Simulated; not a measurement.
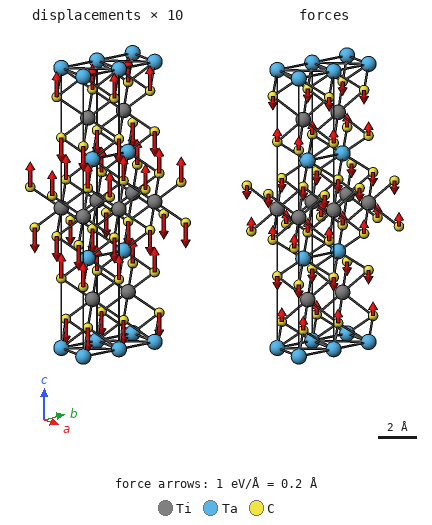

Left: a symmetric starting cell of TaTiC2, with red arrows for the displacements applied to it (without the part that the change of the cell carries along). Right: the displaced structure with the computed forces. Besides, the cell is strained by −0.7 % along c and −2.2 % across it (volume −5.1 %). The picture is a ball-and-stick view of the conventional cell (3 times the calculation's cell), repeated 1 × 2 × 1 with one cell outlined, seen slightly off an axis. Lengths and directions refer to the drawn axes.

These are results of an electronic-structure code, DFT PBE, scalar-relativistic, plane waves, PAW, not measurements. (plane-wave cutoff 420 eV; k-point mesh 15 × 15 × 15; occupations gaussian; smearing width 0.1 eV; no spin polarisation)

Question: Describe the distortion and the response.

Answer: The C atoms are displaced by 0.14 Å relative to the cell. No relaxation follows. The starting cell wasn't computed here and needn't be at equilibrium, so pressure and forces aren't due to the change alone. Some distances before and after: C–Ta 2.211 → 2.094 Å, Ta–Ta 3.118 → 3.049 Å, C–Ti 2.193 → 2.238 Å. The space group stays R-3m (No. 166). The pressure is 27.7 GPa (not all of it need come from the change, since the unchanged cell can be under pressure at this level too). The principal stresses (compression positive) are 21.4 GPa along c and 30.8 GPa across it. The largest forces, 4 eV/Å, act on 2 C atoms of the calculation's cell. The forces point straight back along the displacements (cosine −1.00).

The PBE single point behind this (4 atoms in its input) took 18 s (wall time) on one thread (processor not recorded). The command was `dft run input.yaml --threads 1 --pin off --max-ram 1331MiB --backend cpu --events-out ev --progress --plain --runs-dir out`. The program was a development build.
